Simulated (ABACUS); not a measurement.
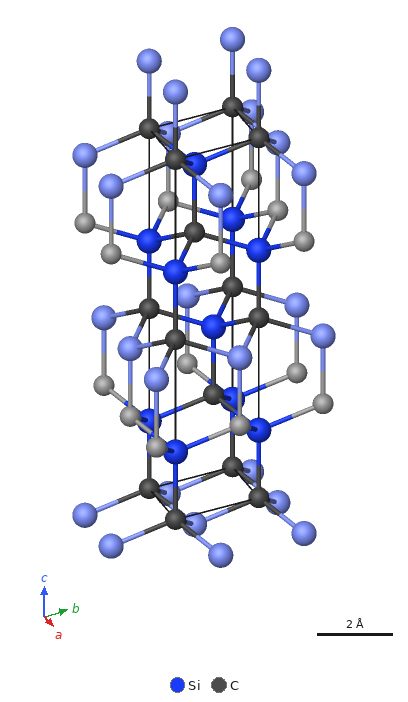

Figure 1. The structure as given in the input (ball-and-stick view of the cell of the calculation, seen at an oblique angle; neighbours outside the cell are drawn fainter). Near neighbours in the crystal (not all of them lie inside the picture): Si has 4 C at 1.88 to 1.89 Å; C has 4 Si at 1.88 to 1.89 Å.

**Run report: SiC, geometry relaxation (part 1 of 4)**

SiC (P6₃mc, 8 atoms in the cell), computed with Kohn-Sham DFT of a periodic cell, PBE, PseudoDojo NC SR 0.4.1 PBE standard, no spin polarisation (ABACUS 3.10.1).

The structure derives from a Materials Project entry. It belongs to a series of runs on one base structure; here: pressure_kbar = 100.

Input file:
```
INPUT_PARAMETERS
suffix              SiC
calculation         cell-relax
basis_type          lcao
pseudo_dir          ./
orbital_dir         ./
symmetry            1
dft_functional      pbe
ecutwfc             100
pseudo_rcut         7
nspin               1
nbands              20
ks_solver           genelpa
smearing_method     fd
smearing_sigma      0.00367493
scf_thr             1e-07
scf_nmax            100
mixing_type         broyden
mixing_beta         0.7
cal_force           1
cal_stress          1
out_mul             1
relax_nmax          60
force_thr_ev        0.005
relax_method        cg
out_stru            1
stress_thr          0.5
press1              100
press2              100
press3              100
```

File STRU:
```
ATOMIC_SPECIES
Si 28.0850 Si.upf
C 12.0110 C.upf

NUMERICAL_ORBITAL
Si_confined-atom_7au_2s2p1d.orb
C_confined-atom_6au_2s2p1d.orb

LATTICE_CONSTANT
1.8897261246

LATTICE_VECTORS
3.0756941497 0.0000000000 0.0000000000
-1.5378470748 2.6636292679 0.0000000000
0.0000000000 0.0000000000 10.0706464800

ATOMIC_POSITIONS
Cartesian

Si
0.0
4
0.0000000000 0.0000000000 1.8922178766 1 1 1
0.0000000000 0.0000000000 6.9275411166 1 1 1
-0.0000000001 1.7757528454 4.4093517947 1 1 1
1.5378470750 0.8878764225 9.4446750347 1 1 1

C
0.0
4
0.0000000000 0.0000000000 0.0046330009 1 1 1
0.0000000000 0.0000000000 5.0399562409 1 1 1
-0.0000000001 1.7757528454 2.5156735737 1 1 1
1.5378470750 0.8878764225 7.5509968137 1 1 1
```

File KPT:
```
K_POINTS
0
Gamma
7 7 2 0 0 0
```

Machine: 4 threads of Intel Xeon @ 2.50GHz (Skylake/Cascade Lake), 12 GiB of memory available, shared host.

Command:
```bash
OMP_NUM_THREADS=1 mpirun -np 4 abacus > log
```

The program's output:
```
ABACUS v3.10.1

               Atomic-orbital Based Ab-initio Computation at UStc

 ------------------------------------------------------------------------------------

 READING GENERAL INFORMATION
                           global_out_dir = OUT.SiC/
                           global_in_card = INPUT
                               pseudo_dir = ./
                              orbital_dir = ./
                                    DSIZE = 4
                                    GSIZE = 1

 READING UNITCELL INFORMATION
                                    ntype = 2
                  lattice constant (Bohr) = 1.88973
              lattice constant (Angstrom) = 1

 READING ATOM TYPE 1
                               atom label = Si
                      L=0, number of zeta = 2
                      L=1, number of zeta = 2
                      L=2, number of zeta = 1
             number of atom for this type = 4

 READING ATOM TYPE 2
                               atom label = C
                      L=0, number of zeta = 2
                      L=1, number of zeta = 2
                      L=2, number of zeta = 1
             number of atom for this type = 4

                        TOTAL ATOM NUMBER = 8
CARTESIAN COORDINATES ( UNIT =       1.889726124600 Bohr ).
    atom                   x                   y                   z     mag                  vx                  vy                  vz
tauc_Si1            0.0000000000        0.0000000000        1.8922178766  0.0000        0.0000000000        0.0000000000        0.0000000000
tauc_Si2            0.0000000000        0.0000000000        6.9275411166  0.0000        0.0000000000        0.0000000000        0.0000000000
tauc_Si3           -0.0000000001        1.7757528454        4.4093517947  0.0000        0.0000000000        0.0000000000        0.0000000000
tauc_Si4            1.5378470750        0.8878764225        9.4446750347  0.0000        0.0000000000        0.0000000000        0.0000000000
tauc_C1            0.0000000000        0.0000000000        0.0046330009  0.0000        0.0000000000        0.0000000000        0.0000000000
tauc_C2            0.0000000000        0.0000000000        5.0399562409  0.0000        0.0000000000        0.0000000000        0.0000000000
tauc_C3           -0.0000000001        1.7757528454        2.5156735737  0.0000        0.0000000000        0.0000000000        0.0000000000
tauc_C4            1.5378470750        0.8878764225        7.5509968137  0.0000        0.0000000000        0.0000000000        0.0000000000

                          Volume (Bohr^3) = 556.764
                             Volume (A^3) = 82.5038

 Lattice vectors: (Cartesian coordinate: in unit of a_0)
             +3.07569                  +0                  +0
             -1.53785            +2.66363                  +0
                   +0                  +0            +10.0706
 Reciprocal vectors: (Cartesian coordinate: in unit of 2 pi/a_0)
             +0.32513           +0.187714                  -0
                   -0           +0.375428                  -0
                   +0                  -0          +0.0992985
 The esolver type has been set to : ksdft_lcao

                PAO radial cut off (Bohr) = 7

 Read in pseudopotential file is Si.upf
                     pseudopotential type = NC
          exchange-correlation functional = PBE
                 nonlocal core correction = 1
                        valence electrons = 4
                                     lmax = 2
                           number of zeta = 2
                     number of projectors = 6
                           L of projector = 0
                           L of projector = 0
                           L of projector = 1
                           L of projector = 1
                           L of projector = 2
                           L of projector = 2
                PAO radial cut off (Bohr) = 7

 Read in pseudopotential file is C.upf
                     pseudopotential type = NC
          exchange-correlation functional = PBE
                 nonlocal core correction = 1
                        valence electrons = 4
                                     lmax = 1
                           number of zeta = 2
                     number of projectors = 4
                           L of projector = 0
                           L of projector = 0
                           L of projector = 1
                           L of projector = 1
     initial pseudo atomic orbital number = 32

 SETUP THE ELECTRONS NUMBER
            electron number of element Si = 4
      total electron number of element Si = 16
             electron number of element C = 4
       total electron number of element C = 16
            AUTOSET number of electrons:  = 32
                           occupied bands = 16
                                   NLOCAL = 104
                                   NBANDS = 20
                                   NBANDS = 20
                                   NLOCAL = 104

 SETUP THE PLANE WAVE BASIS
 energy cutoff for charge/potential (unit:Ry) = 400
            fft grid for charge/potential = [ 40, 40, 125 ]
                        fft grid division = [ 5, 5, 5 ]
        big fft grid for charge/potential = [ 8, 8, 25 ]
                                     nbxx = 448
                                     nrxx = 56000

 SETUP PLANE WAVES FOR CHARGE/POTENTIAL
                    number of plane waves = 75283
                         number of sticks = 931

 PARALLEL PW FOR CHARGE/POTENTIAL
     PROC   COLUMNS(POT)             PW
        1            232          18822
        2            233          18823
        3            233          18819
        4            233          18819
 --------------- sum -------------------
        4            931          75283
                            number of |g| = 3442
                                  max |g| = 36.1805
                                  min |g| = 0.140946

----------- Double Check Mixing Parameters Begin ------------
mixing_type: broyden
mixing_beta: 0.7
mixing_gg0: 1
mixing_gg0_min: 0.1
mixing_ndim: 8
----------- Double Check Mixing Parameters End ------------

 LATTICE VECTORS: (CARTESIAN COORDINATE: IN UNIT OF A0)
             +3.07569                  +0                  +0
             -1.53785            +2.66363                  +0
                   +0                  +0            +10.0706
                       right hand lattice = 1
                                   NORM_A = 3.07569
                                   NORM_B = 3.07569
                                   NORM_C = 10.0706
                           ALPHA (DEGREE) = 90
                           BETA  (DEGREE) = 90
                           GAMMA (DEGREE) = 120

 The lattice vectors have been changed (STRU_SIMPLE.cif)

(for optimal symmetric configuration:)
                             BRAVAIS TYPE = 4
                     BRAVAIS LATTICE NAME = 04. Hexagonal cell
                                    ibrav = 4
                                    IBRAV = 4
                                  BRAVAIS = HEXAGONAL CELL
                       LATTICE CONSTANT A = 3.07569
                                C/A RATIO = 3.27427
Original cell was already a primitive cell.
                        ROTATION MATRICES = 24
              PURE POINT GROUP OPERATIONS = 6
                   SPACE GROUP OPERATIONS = 12
                                       C2 = 0
                                       C3 = 2
                                       C4 = 0
                                       C6 = 0
                                       S1 = 3
                                       S3 = 0
                                       S4 = 0
                                       S6 = 0
                              POINT GROUP = C_3v
                                       C2 = 1
                                       C3 = 2
                                       C4 = 0
                                       C6 = 2
                                       S1 = 6
                                       S3 = 0
                                       S4 = 0
                                       S6 = 0
               POINT GROUP IN SPACE GROUP = C_6v

 SETUP K-POINTS
                                    nspin = 1
                   Input type of k points = Monkhorst-Pack(Gamma)
                                   nkstot = 98
                       right hand lattice = 1
(for reciprocal lattice: )
                             BRAVAIS TYPE = 4
                     BRAVAIS LATTICE NAME = 04. Hexagonal cell
                                    ibrav = 4
                       right hand lattice = 1
(for k-lattice: )
                             BRAVAIS TYPE = 4
                     BRAVAIS LATTICE NAME = 04. Hexagonal cell
                                    ibrav = 4
                       right hand lattice = 1
                        ROTATION MATRICES = 24
                               nkstot_ibz = 16
K-POINTS REDUCTION ACCORDING TO SYMMETRY
     IBZ    DIRECT_X    DIRECT_Y    DIRECT_Z  WEIGHT  ibz2bz
       1  0.00000000  0.00000000  0.00000000  0.0102       0
       2 -0.14285714  0.14285714  0.00000000  0.0612       1
       3 -0.28571429  0.28571429  0.00000000  0.0612       2
       4 -0.42857143  0.42857143  0.00000000  0.0612       3
       5 -0.14285714  0.28571429  0.00000000  0.0612       8
       6 -0.28571429  0.42857143  0.00000000  0.1224       9
       7  0.42857143  0.42857143  0.00000000  0.0612      10
       8  0.42857143  0.28571429  0.00000000  0.0612      16
       9  0.00000000  0.00000000  0.50000000  0.0102      49
      10 -0.14285714  0.14285714  0.50000000  0.0612      50
      11 -0.28571429  0.28571429  0.50000000  0.0612      51
      12 -0.42857143  0.42857143  0.50000000  0.0612      52
      13 -0.14285714  0.28571429  0.50000000  0.0612      57
      14 -0.28571429  0.42857143  0.50000000  0.1224      58
      15  0.42857143  0.42857143  0.50000000  0.0612      59
      16  0.42857143  0.28571429  0.50000000  0.0612      65

                               nkstot now = 16
[... K-POINTS DIRECT COORDINATES: 16 rows ...]

           k-point number in this process = 16
       minimum distributed K point number = 16
[... stars of the k points ...]

[... K-POINTS CARTESIAN COORDINATES: 16 rows ...]

[... K-POINTS DIRECT COORDINATES: 16 rows ...]

 SETUP PLANE WAVES FOR WAVE FUNCTIONS
     energy cutoff for wavefunc (unit:Ry) = 100
              fft grid for wave functions = [ 40, 40, 125 ]
                    number of plane waves = 12301
                         number of sticks = 283

 PARALLEL PW FOR WAVE FUNCTIONS
     PROC   COLUMNS(POT)             PW
        1             70           3072
        2             71           3075
        3             71           3077
        4             71           3077
 --------------- sum -------------------
        4            283          12301

 SET NONLOCAL PSEUDOPOTENTIAL PROJECTORS
 SET NONLOCAL PSEUDOPOTENTIAL PROJECTORS
 max number of nonlocal projetors among all species is 6

 -------------------------------------------
 STEP OF RELAXATION : 1
 -------------------------------------------

 SETUP SEARCHING RADIUS FOR PROGRAM TO SEARCH ADJACENT ATOMS
                  longest orb rcut (Bohr) = 7
   longest nonlocal projector rcut (Bohr) = 1.94
                     search radius (Bohr) = 17.9
              searching radius is (Bohr)) = 17.9
         searching radius unit is (Bohr)) = 1.89
                         PeriodicBoundary = 1
                        Radius(unit:lat0) = 9.46
                                   glayer = [ 5, 5, 2 ]
                             glayer_minus = [ 4, 4, 1 ]

Find the coordinate range of the input atom(unit:lat0).
                                  min_tau = [ -18.5, -10.7, -10.1 ]
                                  max_tau = [ 20, 12.4, 19.5 ]
                                BoxNumber = [ 9, 9, 3 ]

 SETUP EXTENDED REAL SPACE GRID FOR GRID INTEGRATION
                          real space grid = [ 40, 40, 125 ]
                 big cell numbers in grid = [ 8, 8, 25 ]
             meshcell numbers in big cell = [ 5, 5, 5 ]
                        extended fft grid = [ 12, 12, 10 ]
                dimension of extened grid = [ 33, 33, 46 ]
                            UnitCellTotal = 75
              Atom number in sub-FFT-grid = 8
    Local orbitals number in sub-FFT-grid = 104
                                ParaV.nnr = 54908
                                 init_chg = atomic

 LCAO ALGORITHM --------------- ION=   1  ELEC=   1--------------------------------

 Density error is 0.267970176431
----------------------------------------------------------
     Energy           Rydberg                 eV
----------------------------------------------------------
 E_KohnSham     -81.5080668286       -1108.9741418331
 E_Harris       -77.2969043080       -1051.6783363494
 E_Fermi        0.7374697073         10.0337901214
----------------------------------------------------------

 LCAO ALGORITHM --------------- ION=   1  ELEC=   2--------------------------------

 Density error is 0.109525411147
----------------------------------------------------------
     Energy           Rydberg                 eV
----------------------------------------------------------
 E_KohnSham     -81.9984147453       -1115.6456675026
 E_Harris       -84.2557842940       -1146.3587558574
 E_Fermi        0.8219192166         11.1827846418
----------------------------------------------------------

 LCAO ALGORITHM --------------- ION=   1  ELEC=   3--------------------------------

 Density error is 0.0251605339035
----------------------------------------------------------
     Energy           Rydberg                 eV
----------------------------------------------------------
 E_KohnSham     -82.0589610230       -1116.4694418727
 E_Harris       -82.0463595737       -1116.2979903585
 E_Fermi        0.7861911038         10.6966787291
----------------------------------------------------------

 LCAO ALGORITHM --------------- ION=   1  ELEC=   4--------------------------------

 Density error is 0.00138465080866
----------------------------------------------------------
     Energy           Rydberg                 eV
----------------------------------------------------------
 E_KohnSham     -82.0591948828       -1116.4726236983
 E_Harris       -82.0397837327       -1116.2085214530
 E_Fermi        0.7897140335         10.7446106462
----------------------------------------------------------

 LCAO ALGORITHM --------------- ION=   1  ELEC=   5--------------------------------

 Density error is 0.000347808696139
----------------------------------------------------------
     Energy           Rydberg                 eV
----------------------------------------------------------
 E_KohnSham     -82.0592037683       -1116.4727445917
 E_Harris       -82.0594597864       -1116.4762278963
 E_Fermi        0.7896311514         10.7434829773
----------------------------------------------------------
```

Cost: the PBE cell relaxation behind this (8 atoms in its input) took 1.7 min on 4 MPI ranks of Intel Xeon Platinum 8259CL (Skylake/Cascade Lake). The machine was shared with other jobs.
